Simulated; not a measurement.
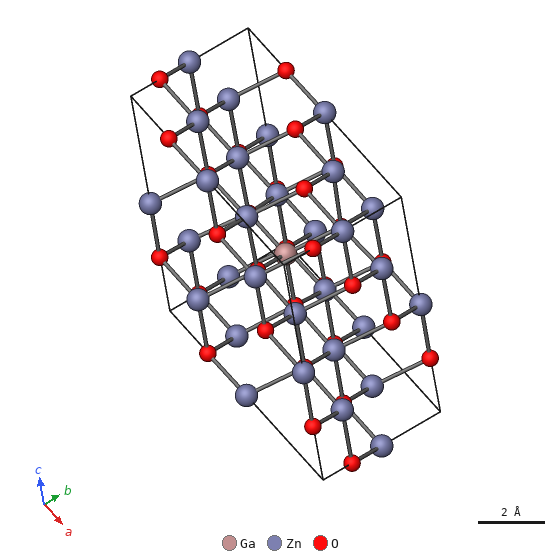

Ball-and-stick representation of a periodic structure, projected slightly off an axis. The wireframe shows the supercell. The host is ZnO, in a cell of 32 sites, and the cell carries a charge of -1.

Spot the defect.

Answer. Gallium on a zinc site (a substitutional impurity). It is bonded to four O in a tetrahedral arrangement at about 1.9 Å.

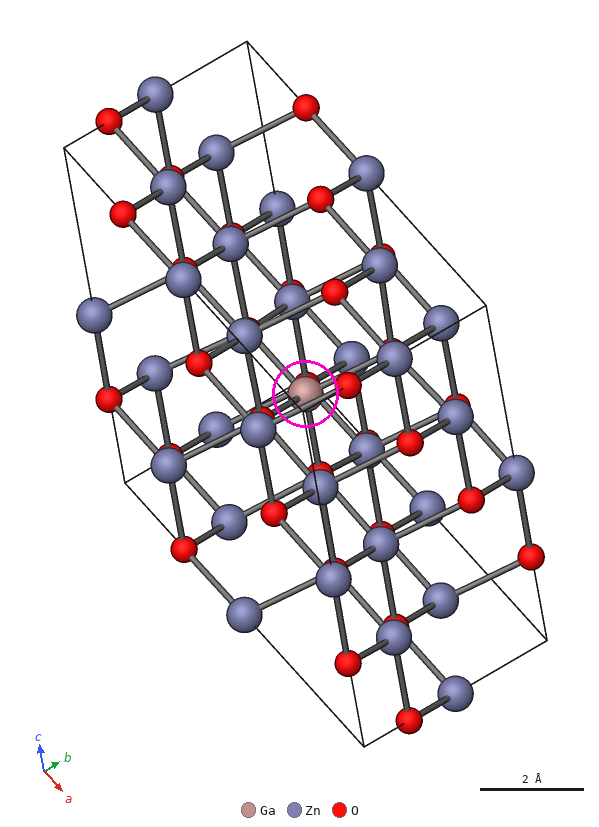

The same cell with a ring at the defect's site.

The atoms were relaxed in the host's cell with DFT PBE, scalar-relativistic, plane waves, PAW.

Run time: the PBE relaxation behind this (32 atoms in its input) took 23 s of wall time on 4 threads of Arm Neoverse V1, with a peak memory of 1.3 GiB. The machine was shared with other jobs. The program was a development build.
